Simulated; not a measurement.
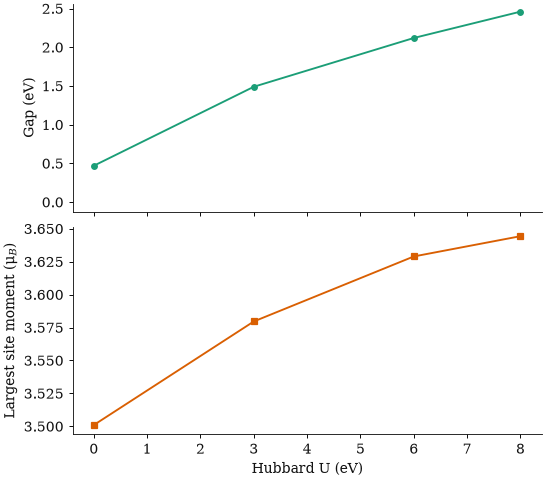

Band gap on the k mesh and largest site moment against U.

System: CrBr2, space group C2/m, 3 atoms in the primitive cell; a = 4.17 Å, b = 4.17 Å, c = 6.51 Å, α = 95.76°, β = 95.76°, γ = 52.12°. A Hubbard U on Cr d is varied; the state is ferromagnetic throughout. Level of theory: PBEsol, built-in PAW set, collinear spin, no spin-orbit coupling, 10×10×5 k mesh, 420 eV cutoff.

> What does U do to the gap and the moment?

The gap goes from 0.47 eV at U = 0 eV to 2.46 eV at U = 8 eV. For each eV of U it grows by 0.34 eV at first and by 0.17 eV at the end. The largest site moment rises from 3.50 to 3.64 μB.

| U (eV) | gap (eV) | moment (μB) |
| --- | --- | --- |
| 0 | 0.47 | 3.50 |
| 3 | 1.49 | 3.58 |
| 6 | 2.12 | 3.63 |
| 8 | 2.46 | 3.64 |

Spin-orbit coupling is left out, which matters for Br. The magnetic state is the one that this start led to; another may lie lower. The PAW data sets were made with another functional. The cell is a database's computed one. LDA, GGA and most meta-GGA functionals understate gaps. The size of a U depends on the program's projectors, so values don't carry over to other programs.

Timing: 4 timed runs behind this (inputs of 3 atoms) needed 17 to 94 s of wall time each, on 2 threads of Arm Neoverse V2. Launch command: `dft run input.yaml --threads 2 --pin off --max-ram 6144MiB --backend cpu --events-out ev --progress --plain --runs-dir out`. The hosts were shared, and the program was a development build.
